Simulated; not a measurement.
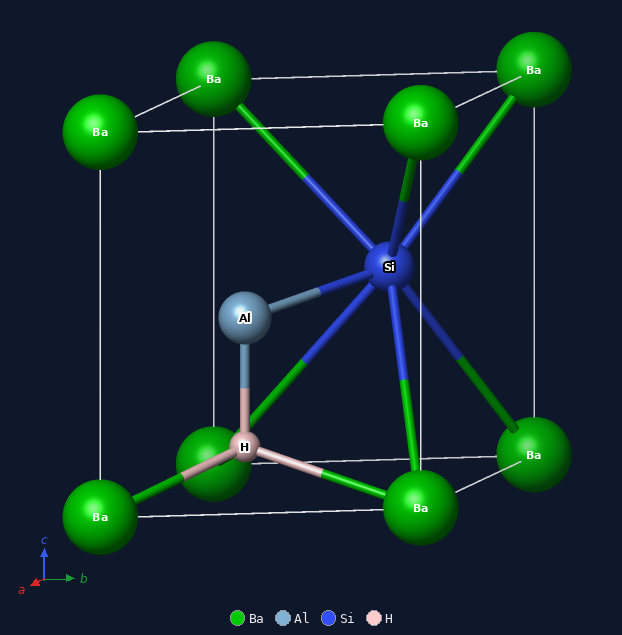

Structure drawing (ball-and-stick), viewed slightly off an axis. The frame is the conventional unit cell; atoms at its boundary are shown with their periodic copies. Cell: a = 4.33 Å, b = 4.33 Å, c = 5.21 Å, α = 90.00°, β = 90.00°, γ = 120.00°.

The cell started as a structure listed in the Materials Project. Earlier steps of the study may have refined or changed the cell and positions. It was the input of a calculation with the program.

Q: Write a short crystallographic description.

A: Its composition is BaAlSiH. Space group P3m1 (No. 156), lattice primitive hexagonal. One cell contains 1 Ba, 1 Al, 1 Si, 1 H, 4 atoms in all. Al sits among three Si and one H in a distorted tetrahedral arrangement (about 2.5 Å to Si, 1.7 Å to H). Si bonds to six Ba and three Al (about 3.5 to 3.8 Å to Ba, 2.5 Å to Al). The coordination shell of H holds three Ba and one Al in a distorted tetrahedral arrangement (about 2.6 Å to Ba, 1.7 Å to Al). With all bonds counted the structure is a three-dimensional framework. Leaving out the bonds to Ba, what remains is AlSiH layers parallel to (001).

Run with DFT PBE, scalar-relativistic, plane waves, PAW and these settings: E_cut = 420 eV, Brillouin-zone sampling on a 6×6×6 mesh, Gaussian smearing of 0.02 eV, no spin polarisation.

Q: Is the electronic structure metallic or gapped?

A: A semiconductor at this level, with a gap of 0.74 eV, indirect.

Q: List the Bader charges.

A: Ba +1.23 e; Al +1.66 e; Si -2.11 e; H -0.78 e.

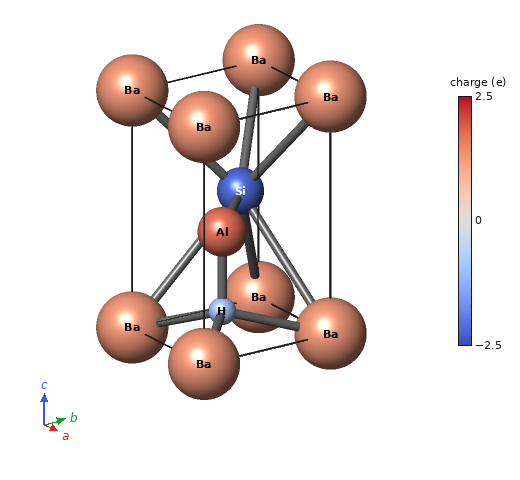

The atoms coloured by those charges. The run's cell of 4 atoms is drawn.

Q: Can this geometry be taken as optimised?

A: Yes. All forces vanish to within 0.01 eV/Å. The pressure is 0.0 GPa, close to zero.

Run time: a run of the PBE single point behind this (4 atoms in its input) took 71 s of wall time on one thread of Arm Neoverse V1, with a peak memory of 0.39 GiB. Launch command: `dft run input.yaml --threads 1 --pin off --max-ram 2560MiB --backend cpu --events-out ev --progress --plain --runs-dir out`. The host was shared with other jobs. The program was a development build.
